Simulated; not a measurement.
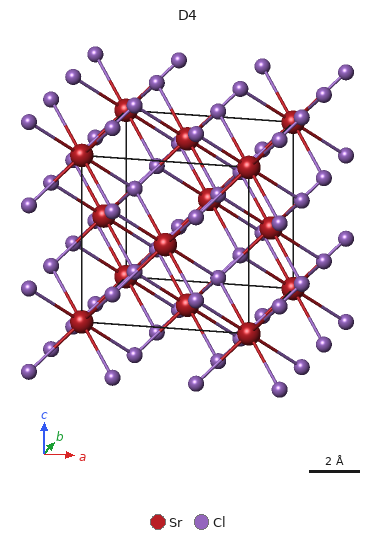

Crystalline SrCl2 (set up in Fm-3m), relaxed (cell and atoms) with several dispersion corrections. The picture shows the result with D4. The picture is a ball-and-stick view of the conventional cell (4 times the calculation's cell), seen slightly off an axis. Lengths and directions refer to the drawn axes.

Computed with an electronic-structure code: PBE, built-in PAW. Settings: plane-wave cutoff 420 eV; k-point mesh 7 × 7 × 7; occupations fermi-dirac; smearing width 0.05 eV; no spin polarisation; cell and atoms relaxed; force threshold 0.01 eV/Å.

```csv
dispersion correction,volume (Å³/atom),a (Å)
D4,28.200,6.969
D3(BJ),28.065,6.957
none,?,?
D3(BJ)-ATM,28.146,6.964
```

> Estimate the missing row from the others, and compare with the calculation.

With none the volume is the largest of the series, above D4 (28.200). The calculation gives 29.057 Å³/atom (a = 7.038 Å). In order of volume: D3(BJ) < D3(BJ)-ATM < D4 < none; the spread is 3.5 %.

Whether another phase lies lower wasn't checked.

Timing: 4 timed runs behind this (inputs of 3 atoms) needed 3 to 3.2 s of wall time each, on 2 threads of Arm Neoverse V2. Among them: PBE+D3(BJ) cell relaxation, 3 s; PBE cell relaxation, 3.2 s. The times give a sense of scale, and aren't a controlled comparison. The hosts were shared, so the times are rough. The program was a development build.
